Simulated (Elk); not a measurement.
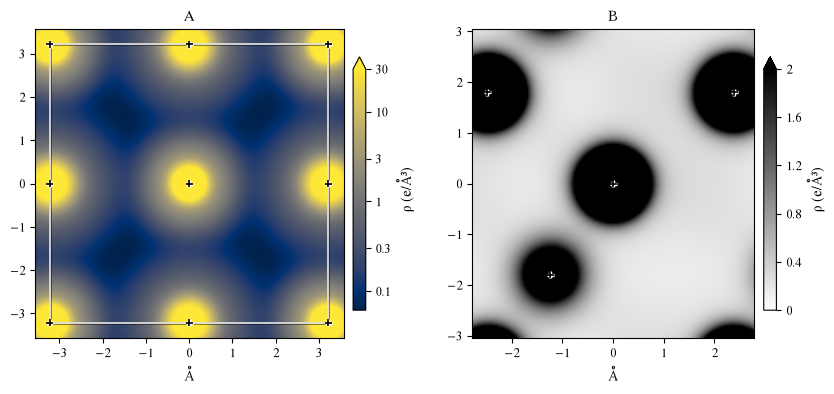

The total electron density of 2 systems, each on a plane through atoms (crosses mark nuclei in the plane).

The calculation used Elk, Kohn-Sham DFT of a periodic cell, PBE, APW+lo with extra local orbitals.

System 1: LaTe, the (001) plane of the conventional cell. Space group Fm-3m.

```
La Te
1.0
     6.43600    0.00000    0.00000
     0.00000    6.43600    0.00000
     0.00000    0.00000    6.43600
La Te
4 4
Cartesian
  0.0000 0.0000 0.0000
  3.2180 3.2180 0.0000
  3.2180 0.0000 3.2180
  0.0000 3.2180 3.2180
  3.2180 0.0000 0.0000
  0.0000 3.2180 0.0000
  0.0000 0.0000 3.2180
  3.2180 3.2180 3.2180
```

System 2: Ta2N, the (110) plane of the conventional cell. Space group P-3m1; a cell that goes back to a database of computed crystals (as listed there, or changed since), not necessarily the ambient phase.

**Match each panel to its system.**

Panel A is system 1, LaTe: the plane holds La and Te. La–Te (3.22 Å): the density is about 0.2 e/Å³ at the midpoint. Panel B is system 2, Ta2N: the plane holds Ta and N. Ta–N (2.18 Å): ρ at the midpoint is about 0.59 e/Å³.

Time and hardware: of two timed runs behind this (PBE single point; inputs of 2 to 3 atoms), the shorter took 24 s of wall time and the longer 2 min, on 4 threads of Arm Neoverse V1. Launch command: `OMP_NUM_THREADS=4 elk`. The hosts were shared with other jobs.
